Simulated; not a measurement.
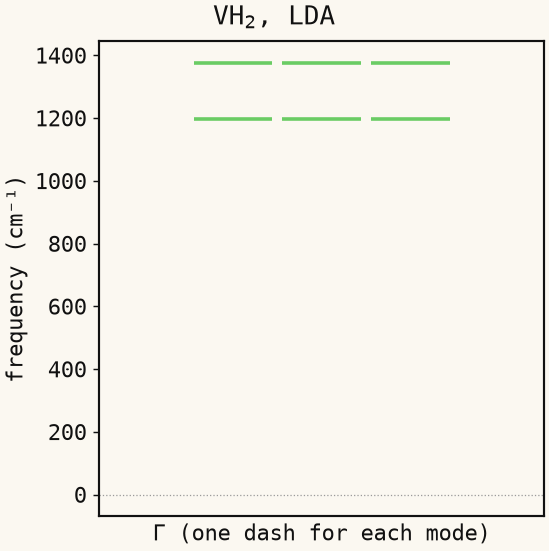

The picture above shows the zone-centre optical phonon frequencies (the three acoustic modes are left out) for VH₂, space group Fm-3m (No. 225).

Structure:
```yaml
crystal:
  lattice:
    - [0.00000, 2.08240, 2.08240]
    - [2.08240, 0.00000, 2.08240]
    - [2.08240, 2.08240, 0.00000]
  atoms:
    - { symbol: V, position: [0.00000, 0.00000, 0.00000] }
    - { symbol: H, position: [0.25000, 0.25000, 0.25000] }
    - { symbol: H, position: [0.75000, 0.75000, 0.75000] }
```

How it was computed, with an electronic-structure code: harmonic phonon frequencies at the zone centre with atoms at rest in the given cell, without the long-range term of polar modes, the three translations left out, imaginary frequencies are negative; plane waves with PAW datasets, Γ-centred k mesh. Level: LDA, no spin polarisation.

wave cutoff 420 eV; k mesh 18×18×18; occupations Fermi–Dirac; smearing width 0.15 eV; volume relative to the relaxed cell 1.02; phonon method linear response.

This calculation gives: highest mode 1375.4 cm⁻¹ and lowest optical mode 1197.9 cm⁻¹.

Now the cell is compressed by 3.4 % in volume, to 5.82 Å³/atom. What happens?

The highest mode rises from 1375.4 to 1426.2 cm⁻¹ (+3.7 %) and the lowest optical mode rises from 1197.9 to 1254.4 cm⁻¹ (+4.7 %). The shift of the highest mode amounts to a Grüneisen parameter of 1.05.

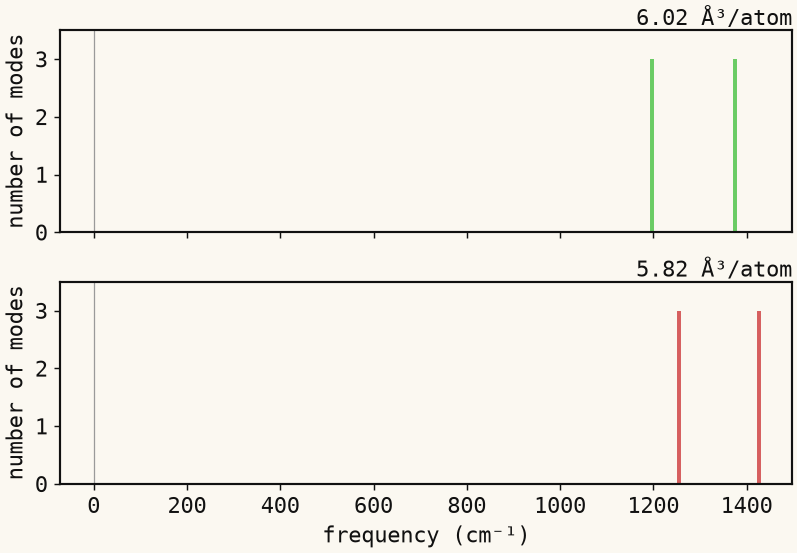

The two results together.

For both, limits of the calculation: metal sensitive to the k mesh.

Cost: of two timed runs behind this (LDA phonon), the shorter needed 30 s of wall time and the longer 34 s, on one thread of Arm Neoverse V1. Launch command: `dft run input.yaml --threads 1 --pin off --max-ram 3072MiB --backend cpu --events-out ev --progress --plain --runs-dir out`. The hosts were shared, and the program was a development build.
